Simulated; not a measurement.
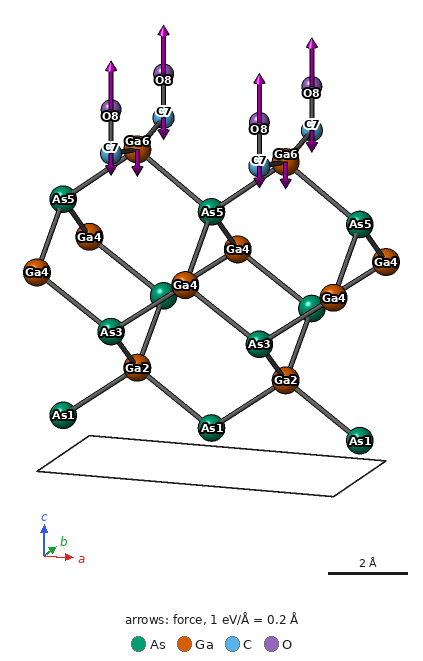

Starting geometry of a slab of composition Ga₃As₃CO (cut from the F-43m phase) with the computed forces as purple arrows. Style: ball-and-stick. Shown: the 2 × 1 repeat of the cell, outlined in the plane, without the vacuum, slightly off an axis.

Case: CO put at a bridge Ga-Ga site. The slab is the (1 0 0) face of GaAs with CO on it. 3 atoms are held fixed.

These are results of DFT PBEsol, scalar-relativistic, plane waves, PAW, not measurements.

Input
```yaml
crystal:
  lattice:
    - [4.0010046544, 0.0, 0.0]
    - [0.0, 4.0010046544, 0.0]
    - [0.0, 0.0, 27.2228438066]
  atoms:
    - { symbol: As, position: [0.0, 0.5, 0.3122377684] }
    - { symbol: Ga, position: [0.5, 0.5, 0.3642003324] }
    - { symbol: As, position: [0.5, 0.0, 0.4161628963] }
    - { symbol: Ga, position: [0.0, 0.0, 0.4669791572] }
    - { symbol: As, position: [0.0, 0.5, 0.5203422208] }
    - { symbol: Ga, position: [0.5, 0.5, 0.5743213478] }
    - { symbol: C, position: [0.5, 1.0, 0.5875455357] }
    - { symbol: O, position: [0.5, 1.0, 0.629789469] }
basis:
  ecutwfc: 420
kpoints:
  mp_grid: { grid: [7, 7, 1] }
hamiltonian:
  xc: pbesol
scf:
  occupations: { method: gaussian, width: 0.05 }
output:
  forces: true
  eigenvalues: true
  write_density: true
  write_potential: true
  elf: true
  volumetric_format: npy
relax:
  adjacent_minimum: "off"
  f_tol: 0.03
  max_steps: 70
  constraints: [{ sites: [0, 1, 2] }]
efield:
  axis: 3
  dipole_correction: true
  ramp_width: 0.04
```

Launched with:
```bash
dft run input.yaml --threads 2 --pin off --max-ram 5120MiB --backend cpu --events-out ev --progress --plain --runs-dir out
```

**Is this structure relaxed? If not, where do the atoms go?**

It isn't relaxed: the largest force vector, on O8, is 6.49 eV/Å. The final displacements follow the starting forces only in part (cosine between the two patterns 0.35). O8 moves most: 0.76 Å along the normal (+c). Largest moves by element: O 0.76 Å, C 0.74 Å, Ga 0.07 Å. As stays in place. The cell stays as it was. Some distances before and after: Ga6–C7 2.033 → 2.315 Å, As5–Ga6 2.482 → 2.442 Å, C7–O8 1.150 → 1.169 Å. Among the angles between lasting bonds that change: C7–Ga6–C7 159.6° → 119.5°, Ga6–C7–Ga6 159.6° → 119.5°, Ga6–C7–O8 100.2° → 120.2°. Over 6 geometry steps the energy falls by 1.556 eV per cell of the calculation. The largest force component left free by the constraints goes from 6.5 to 0.0025 eV/Å.

Limits of the set-up: the periodic images lie only 4.0 Å apart, so the values are limited by the cell's size.

Cost: the PBEsol relaxation behind this (8 atoms in its input) took 2.1 min of wall time on 2 threads of AMD EPYC 7R43 (Zen 3), with a peak memory of 0.9 GiB. The host was shared, and the program was a development build.
